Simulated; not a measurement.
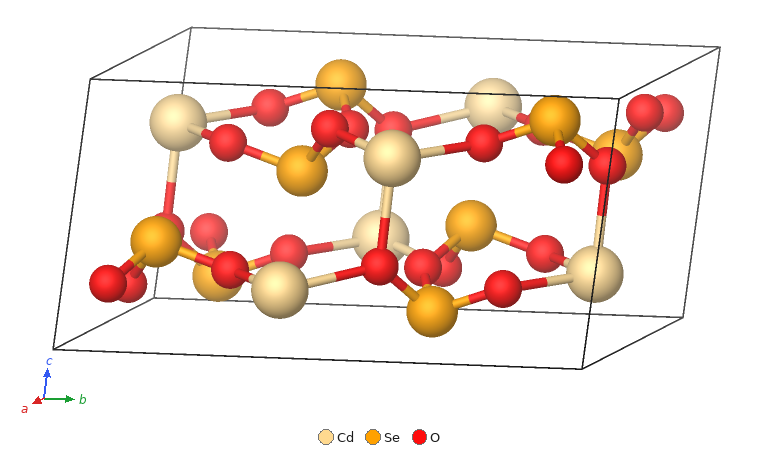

Structure drawing (ball-and-stick), viewed slightly off an axis. Thin lines show the conventional unit cell, with boundary atoms drawn in all their periodic places. Cell: a = 8.03 Å, b = 11.32 Å, c = 6.02 Å, α = 90.00°, β = 119.38°, γ = 90.00°.

Provenance: a measured structure from the Crystallography Open Database; not relaxed. It went into a calculation with the program.

Question: What structure is drawn here?

Answer: The formula is CdSe2O5. Its lattice is base-centred monoclinic, its space group C2/c (No. 15). In the cell are 4 Cd, 8 Se, 20 O, which makes 4 formula units. Cd bonds to six O in a distorted octahedral arrangement at about 2.3 Å. Around each Se lie three O in a trigonal pyramidal arrangement at about 1.6 to 1.8 Å. O takes three kinds of site: 8f with one Cd and one Se in a bent arrangement (about 2.3 Å to Cd, 1.6 Å to Se); 8f with two Cd and one Se (about 2.3 Å to Cd, 1.7 Å to Se); 4e with two Se in a bent arrangement at about 1.8 Å. The bonds build a three-dimensional framework.

Setup: DFT, PAW plane waves, r2SCAN; a 500 eV plane-wave basis, k-points about 0.26 Å⁻¹ apart, Fermi-Dirac smearing of 0.018 eV, no spin polarisation.

Question: What is the band gap, if any?

Answer: An insulator at this level, with a gap of 3.70 eV on the k-mesh.

Question: Give the Bader charge of each element.

Answer: Cd +1.44 e; Se +2.13 e; O -1.15 to -1.11 e.

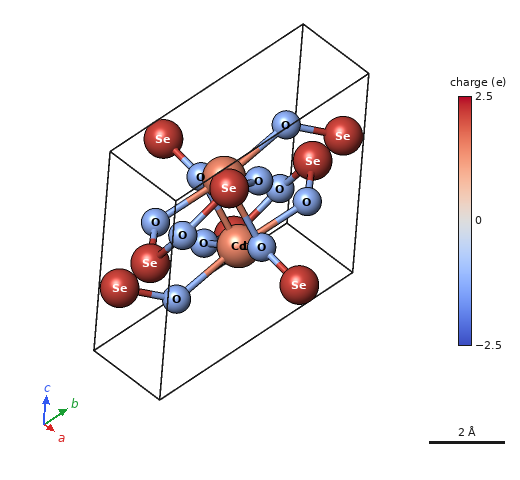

The atoms coloured by those charges. The run's cell of 16 atoms is drawn, so axes and origin can differ from the first picture.

Question: Is this the optimised geometry for these settings?

Answer: No. The largest force is 0.75 eV/Å, on Se. The pressure is 3.1 GPa, so the cell would expand.

Time and hardware: the run behind this (16 atoms in its input) needed 4.7 min (wall time) on one thread (processor not recorded). The program was a development build.
